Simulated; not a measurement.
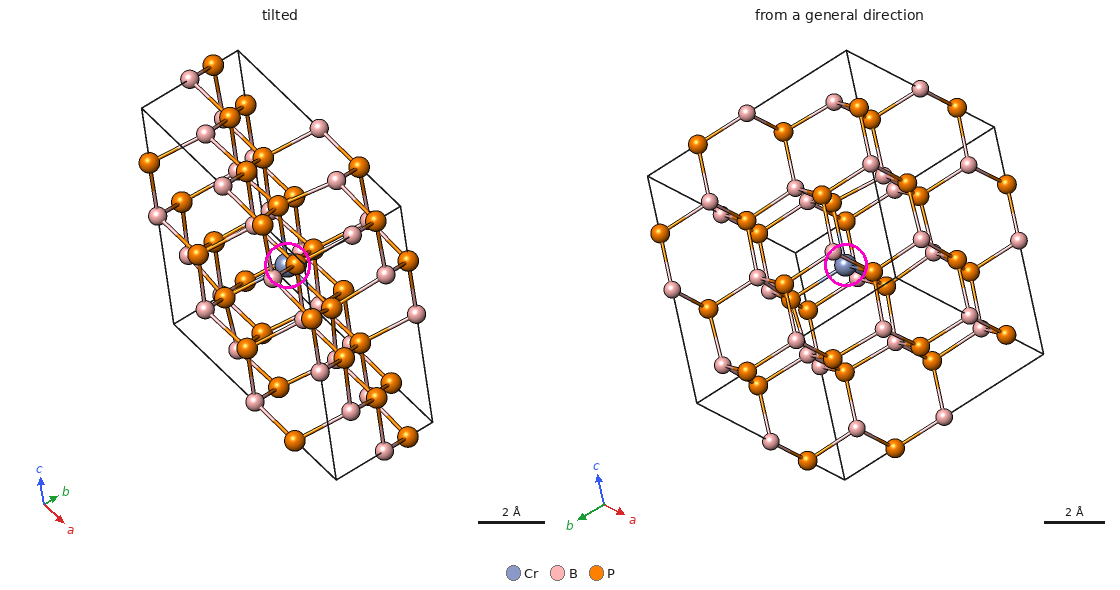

A ball-and-stick rendering, viewed slightly off an axis and from a general direction. The supercell is drawn as a box. The host is BP, in a cell of 32 sites, and the cell is neutral. A ring marks the defect's site.

> How does this supercell depart from the perfect host?

Chromium on a boron site (a substitutional impurity). It is bonded to four P in a tetrahedral arrangement at about 2.2 Å.

Run with DFT PBE, scalar-relativistic, plane waves, PAW and these settings: a cutoff energy of 420 eV, a 2×2×2 mesh of k-points, Gaussian smearing of 0.01 eV, collinear spins.

> Is a magnetic moment found?

Yes, 1.0 μB in the cell.

The atoms were relaxed in the host's cell with DFT PBE, scalar-relativistic, plane waves, PAW.

Time and hardware: a run of the PBE relaxation behind this (32 atoms in its input) needed 22 s of wall time on 4 threads of Arm Neoverse V1, with a peak memory of 1.1 GiB. The machine was shared, so the time is rough. The program was a development build.
